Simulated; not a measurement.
## Geometry relaxation, with input and output: SnO2 (part 2 of 2)

SnO2 (6 atoms in the cell); DFT r2SCAN, scalar-relativistic, plane waves, PAW, no spin polarisation; cutoff 500 eV, 6×6×8 k-mesh, Gaussian smearing of 0.02 eV. The structure derives from an entry of the Crystallography Open Database. It belongs to a series of runs on one base structure; here: volume × 1.03, shape and atoms relaxed.

Geometry of the input (Å; fractional positions):
```
4.8071  0.0000  0.0000
0.0000  4.8071  0.0000
0.0000  0.0000  3.2325
Sn 0.0000  0.0000  0.0000
Sn 0.5000  0.5000  0.5000
O  0.3059  0.3059  0.0000
O  0.1941  0.8059  0.5000
O  0.6941  0.6941  0.0000
O  0.8059  0.1941  0.5000
```

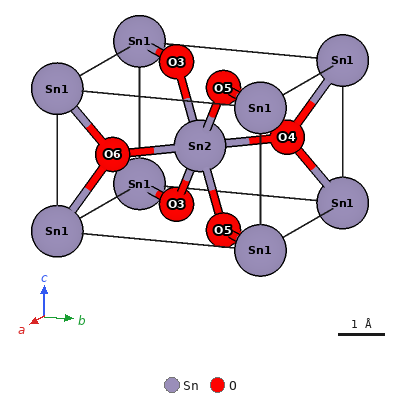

*The geometry at step 2 of the log (ball-and-stick view of the cell of the calculation, seen slightly off an axis; atoms are numbered from 1 in the order of the input).*

### Output, continued
```
SCF iter   1: F=—  HF=-14352.389036 eV  |F-HF|=—  |Δ(HF+E_count)|=         —  Δρ=2.22e-4  dr2=1.78e-5  dr2_τ=3.03e-4  ethr=3.17e-8  ⟨swp⟩=2.0  Hψ=7117  notcnv=0
preconditioner: auto → Resta (q_TF=auto, 2.568 Å⁻¹)  ε∞=3.3  [insulator: Δε(μ)=1.460 eV  Ē_g=20.519 eV  σ=0.020 eV  W_gap=1.00  n_scr=18 (ndim 8)  ℏωp=31.0 eV  f_vac=0.035  D(μ)=0.00/eV (n_scr^D=0)  ε∞_Penn≈3.3]
SCF iter   2: F=—  HF=-14352.389042 eV  |F-HF|=—  |Δ(HF+E_count)|=   6.06e-6  Δρ=1.19e-4  dr2=6.03e-6  dr2_τ=4.54e-7  ethr=3.17e-8  ⟨swp⟩=2.0  Hψ=2371  notcnv=0
SCF iter   3: F=—  HF=-14352.389041 eV  |F-HF|=—  |Δ(HF+E_count)|=   7.18e-7  Δρ=2.77e-5  dr2=2.39e-7  dr2_τ=5.31e-8  ethr=1.16e-8  ⟨swp⟩=2.0  Hψ=2258  notcnv=0
SCF iter   4: F=—  HF=-14352.389041 eV  |F-HF|=—  |Δ(HF+E_count)|=   9.35e-8  Δρ=1.50e-5  dr2=6.88e-8  dr2_τ=7.44e-9  ethr=4.59e-10  ⟨swp⟩=2.6  Hψ=2612  notcnv=0
SCF iter   5: F=—  HF=-14352.389041 eV  |F-HF|=—  |Δ(HF+E_count)|=   3.44e-8  Δρ=7.68e-6  dr2=2.35e-8  dr2_τ=3.66e-9  ethr=4.32e-11  ⟨swp⟩=8.6  Hψ=9614  notcnv=0
SCF iter   6: F=-14352.389041 eV  HF=-14352.389041 eV  |F-HF|=1.35e-10  |Δ(HF+E_count)|=   2.03e-9  Δρ=2.81e-6  dr2=2.21e-9  dr2_τ=2.32e-10  ethr=4.32e-11  ⟨swp⟩=7.7  Hψ=9100  notcnv=0
SCF 4 converged in 6 iterations: F = -14352.389041 eV  dr2 = 2.21e-9
relax step   4: F+E_penalty+E_count = -14352.38904132 eV  Δ(F+E_penalty+E_count) = -7.039e-5 eV  max|allowed force component| = 8.572e-5 eV/Å  Δτ_max = 0.0013 Å  P = -5.551 GPa  Ω = 74.697 Å³  energy of the carried Pulay correction = -5.789e-18 eV  fix = [volume]  reactions: volume -5.551 GPa  (6 SCF iters, dr2 threshold 2.25e-8 eV, accepted)
Initial wavefunctions: pseudopotential atomic-orbital guess (no wavefunctions were taken with the density)
iter 1 solved again at ethr=2.71e-8 eV; its pass at ethr=3.10e-3 eV (dr2=1.41e-5 eV) is discarded
SCF iter   1: F=—  HF=-14352.389014 eV  |F-HF|=—  |Δ(HF+E_count)|=         —  Δρ=5.86e-5  dr2=5.99e-8  dr2_τ=7.67e-8  ethr=2.71e-8  ⟨swp⟩=3.4  Hψ=11902  notcnv=0
SCF iter   2: F=—  HF=-14352.389026 eV  |F-HF|=—  |Δ(HF+E_count)|=   1.17e-5  Δρ=2.96e-5  dr2=1.54e-8  dr2_τ=3.09e-7  ethr=1.15e-10  ⟨swp⟩=2.6  Hψ=2735  notcnv=0
SCF iter   3: F=—  HF=-14352.389028 eV  |F-HF|=—  |Δ(HF+E_count)|=   2.25e-6  Δρ=1.38e-6  dr2=9.39e-10  dr2_τ=2.57e-10  ethr=2.96e-11  ⟨swp⟩=2.0  Hψ=2543  notcnv=0
SCF iter   4: F=-14352.389028 eV  HF=-14352.389028 eV  |F-HF|=1.09e-11  |Δ(HF+E_count)|=  2.82e-10  Δρ=3.35e-7  dr2=4.37e-11  dr2_τ=1.13e-11  ethr=1.00e-12  ⟨swp⟩=7.1  Hψ=8279  notcnv=0
SCF 5 converged in 4 iterations: F = -14352.389028 eV  dr2 = 4.37e-11
  greatest PAW one-centre occupation: 0.996 electrons in one spin orbital (limit 2), on the Sn atom at site 0 (counted from 0), in its partial waves of l = 2
relax step   5: F+E_penalty+E_count = -14352.38902820 eV  Δ(F+E_penalty+E_count) = +1.313e-5 eV  max|allowed force component| = 9.282e-5 eV/Å  Δτ_max = 0.0000 Å  P = -5.550 GPa  Ω = 74.697 Å³  fix = [volume]  reactions: volume -5.550 GPa  stress off target by 5.66e-3 GPa on what of the cell is left free  SCF on the basis re-selected at this cell (its energy is not comparable with the rows above)  (4 SCF iters)
basis re-selected at this cell: Δ(F+E_penalty+E_count) = +1.313e-5 eV, ΔP = +0.000 GPa vs the last step (what re-selecting the basis moved, of the pressure what is left beyond the Pulay correction that the steps carried, after the strain that the cell walked since its last selection, with what the two solves' SCF thresholds leave and, on support functions, any second-order correction that the steps lacked; it is no measure of the basis error at this ecutwfc). This SCF's stress stands 5.66e-3 GPa from its target on what of the cell is left free (relax.cell.stress_tol is 1.00e-1 GPa) and its largest allowed force component is 9.28e-5 eV/Å (relax.f_tol is 1.00e-2 eV/Å): within both
SCF converged after 4 iterations
Free energy (F): -14352.389028 eV
Harris-Foulkes:  -14352.389028 eV  (|F-HF|=1.09e-11)
Internal energy: -14352.389028 eV  (E = F + TS)
E sigma→0 (E₀):  -14352.389028 eV
Fermi energy:    9.174568 eV
--- Per-component energies (eV) ---
  E_band       = -187.383509
  E_kinetic    = 1081.849816
  E_local      = -2949.871277  (includes V_loc(G=0)·N_el)
  E_nonlocal   = 130.994804
  E_hartree    = 1523.846404
  E_xc         = -1034.812995
  E_vxc        = -621.382264  (∫ρ·V_xc dr)
  E_paw        = -8985.203420  (= ΣΔE_a)
  E_vpaw       = -916.008566  (= ΣTr[D̂ρ^β])
  E_aug_tail   = 0.004084  (compensation charges beyond the density's cutoff)
  E_vtau       = 39.336983  (kinetic-family band-sum trace: ∫τ·v_τ [+ j·A + Jᵃ·Aᵃ] dr)
  E_ewald      = -4120.539320
  E_core_change = 1.342876  (= ΣΔE_core)
  E_smearing   = -0.000000  (= −TS)
  E_closure    = -0.000000  (closes the sum)
  Σ components = -14352.389028   (vs F -14352.389028, Δ=0.00e0)
--- Forces (eV/Å), atoms counted from 1 ---
  atom   1  Sn    -0.00000000     0.00000000    -0.00000000
  atom   2  Sn    -0.00000000    -0.00000000     0.00000000
  atom   3  O      0.00009282     0.00009282     0.00000000
  atom   4  O     -0.00009282     0.00009282    -0.00000000
  atom   5  O     -0.00009282    -0.00009282    -0.00000000
  atom   6  O      0.00009282    -0.00009282     0.00000000
  max |Σ_I F_I| component: 4.34e-18 eV/Å
--- Stress (GPa, compression-positive) ---
       -5.553313      -0.000000       0.000000
       -0.000000      -5.553313       0.000000
        0.000000       0.000000      -5.544827
  P = ⅓ Tr σ = -5.5505 GPa (-55.505 kbar)
--- Band table (eV; the first three rows and the last of 50) ---
  k-point 0: bands = ["-13.2640", "-12.4686", "-12.2088", "-12.1901", "-12.1901", "-12.1170", "-12.0820", "-12.0096", "-11.9763", "-11.9763", "-11.1127", "-9.4949", "-9.4949", "-7.7462", "0.5083", "4.5157", "4.5157", "4.6753", "5.4412", "6.5062", "6.5073", "7.2483", "7.2483", "7.6964", "7.6964", "8.4447", "9.9045", "15.0186", "15.3762", "15.3762", "19.4249", "19.7353"]
  k-point 1: bands = ["-13.1907", "-12.3809", "-12.3522", "-12.3522", "-12.1839", "-12.1315", "-12.0766", "-12.0098", "-11.9944", "-11.9944", "-11.0408", "-9.2437", "-9.2437", "-7.8613", "0.5161", "4.5359", "4.6561", "4.6561", "5.5336", "5.5429", "6.3930", "6.6978", "6.6978", "7.7266", "7.7266", "8.3217", "10.8653", "15.3244", "16.0224", "16.0224", "18.5360", "20.5609"]
  k-point 2: bands = ["-12.9963", "-12.6743", "-12.6743", "-12.2412", "-12.1321", "-12.1181", "-12.0625", "-12.0284", "-12.0284", "-12.0115", "-10.7806", "-8.7052", "-8.7052", "-8.2157", "0.5817", "3.9652", "4.3362", "4.9908", "4.9908", "5.7131", "5.7131", "5.8385", "5.9478", "7.6263", "7.6263", "7.9724", "12.4958", "15.7613", "17.4658", "17.4658", "17.8838", "20.7935"]
  k-point 49: bands = ["-13.0417", "-13.0417", "-12.5230", "-12.5230", "-12.0746", "-12.0746", "-12.0235", "-12.0235", "-11.9788", "-11.9788", "-9.3960", "-9.3960", "-8.0812", "-8.0812", "0.7410", "0.7410", "3.6145", "3.6145", "5.9775", "5.9775", "6.0546", "6.0546", "7.5103", "7.5103", "7.6209", "7.6209", "13.6720", "13.6720", "17.9070", "17.9070", "20.1168", "20.1168"]
--- Relaxed structure (4 steps of the walk, 4 accepted, 1 SCFs on fresh bases) ---
  F+E_penalty+E_count = -14352.38902820 eV   max|allowed force component| = 9.282e-5 eV/Å   (the final SCF, on the basis selected at the relaxed cell)
  cell:  # Å, volume = 74.6966 Å³
    - [4.818760365448432, 2.7478790385225223e-35, 0.0]
    - [2.7478790385225223e-35, 4.818760365448432, 0.0]
    - [0.0, 0.0, 3.2168466653364076]
  atoms:
    - { symbol: Sn, position: [-1.8795255829010437e-21, 3.289169770076721e-21, 0.0] }
    - { symbol: Sn, position: [0.5, 0.5, 0.5000000000000001] }
    - { symbol: O, position: [0.30655404640683964, 0.30655404640683964, 0.0] }
    - { symbol: O, position: [0.19344595359316039, 0.8065540464068396, 0.5000000000000001] }
    - { symbol: O, position: [0.6934459535931603, 0.6934459535931603, 0.0] }
    - { symbol: O, position: [0.8065540464068396, 0.19344595359316039, 0.5000000000000001] }
```

### Trajectory as extended XYZ (Å, eV, eV/Å), 5 frames, from step=1 to step=5
```
6
Lattice="4.8071 0.0000 0.0000 0.0000 4.8071 0.0000 0.0000 0.0000 3.2325" Properties=species:S:1:pos:R:3:forces:R:3 step=1 energy=-14352.38627 pressure_GPa=-5.96
Sn    0.0000    0.0000    0.0000    0.0000   0.0000   0.0000
Sn    2.4035    2.4035    1.6163    0.0000   0.0000   0.0000
O     1.4705    1.4705    0.0000    0.0710   0.0710   0.0000
O     0.9330    3.8741    1.6163   -0.0710   0.0710   0.0000
O     3.3365    3.3365    0.0000   -0.0710  -0.0710   0.0000
O     3.8741    0.9330    1.6163    0.0710  -0.0710   0.0000
6
Lattice="4.8160 0.0000 0.0000 0.0000 4.8160 0.0000 0.0000 0.0000 3.2205" Properties=species:S:1:pos:R:3:forces:R:3 step=2 energy=-14352.38816 pressure_GPa=-5.75
Sn    0.0000    0.0000    0.0000    0.0000   0.0000   0.0000
Sn    2.4080    2.4080    1.6103    0.0000   0.0000   0.0000
O     1.4734    1.4734    0.0000    0.0634   0.0634   0.0000
O     0.9346    3.8814    1.6103   -0.0634   0.0634   0.0000
O     3.3426    3.3426    0.0000   -0.0634  -0.0634   0.0000
O     3.8814    0.9346    1.6103    0.0634  -0.0634   0.0000
6
Lattice="4.8185 0.0000 0.0000 0.0000 4.8185 0.0000 0.0000 0.0000 3.2172" Properties=species:S:1:pos:R:3:forces:R:3 step=3 energy=-14352.38897 pressure_GPa=-5.51
Sn    0.0000    0.0000    0.0000    0.0000   0.0000   0.0000
Sn    2.4093    2.4093    1.6086    0.0000   0.0000   0.0000
O     1.4781    1.4781    0.0000   -0.0190  -0.0190   0.0000
O     0.9312    3.8873    1.6086    0.0190  -0.0190   0.0000
O     3.3405    3.3405    0.0000    0.0190   0.0190   0.0000
O     3.8873    0.9312    1.6086   -0.0190   0.0190   0.0000
6
Lattice="4.8188 0.0000 0.0000 0.0000 4.8188 0.0000 0.0000 0.0000 3.2168" Properties=species:S:1:pos:R:3:forces:R:3 step=4 energy=-14352.38904 pressure_GPa=-5.55
Sn    0.0000    0.0000    0.0000    0.0000   0.0000   0.0000
Sn    2.4094    2.4094    1.6084    0.0000   0.0000   0.0000
O     1.4772    1.4772    0.0000    0.0001   0.0001   0.0000
O     0.9322    3.8866    1.6084   -0.0001   0.0001   0.0000
O     3.3415    3.3415    0.0000   -0.0001  -0.0001   0.0000
O     3.8866    0.9322    1.6084    0.0001  -0.0001   0.0000
6
Lattice="4.8188 0.0000 0.0000 0.0000 4.8188 0.0000 0.0000 0.0000 3.2168" Properties=species:S:1:pos:R:3:forces:R:3 step=5 energy=-14352.38903 pressure_GPa=-5.55
Sn    0.0000    0.0000    0.0000    0.0000   0.0000   0.0000
Sn    2.4094    2.4094    1.6084    0.0000   0.0000   0.0000
O     1.4772    1.4772    0.0000    0.0001   0.0001   0.0000
O     0.9322    3.8866    1.6084   -0.0001   0.0001   0.0000
O     3.3415    3.3415    0.0000   -0.0001  -0.0001   0.0000
O     3.8866    0.9322    1.6084    0.0001  -0.0001   0.0000
```

### Summary

- outcome: converged
- space group (tolerance 0.01 Å): P4₂/mnm (136)
- electrons treated: 52
- free energy: −14352.3890 eV
- Fermi energy: 9.175 eV
- gap on the k-point mesh: 1.46 eV
- pressure: −5.55 GPa
- final volume: 74.70 Å³
- largest force (length of the vector) at the end: under 0.001 eV/Å
- final cell: a = 4.819 Å, b = 4.819 Å, c = 3.217 Å, α = 90.00°, β = 90.00°, γ = 90.00°
- hardware: 2 threads of Arm Neoverse V1, 24 GiB of memory available, shared host
- wall time: 43 s (CPU time 85 s)
- peak memory: 0.56 GiB

The cell is under a tension of 5.6 GPa at this level, so it is not at its volume of zero pressure.
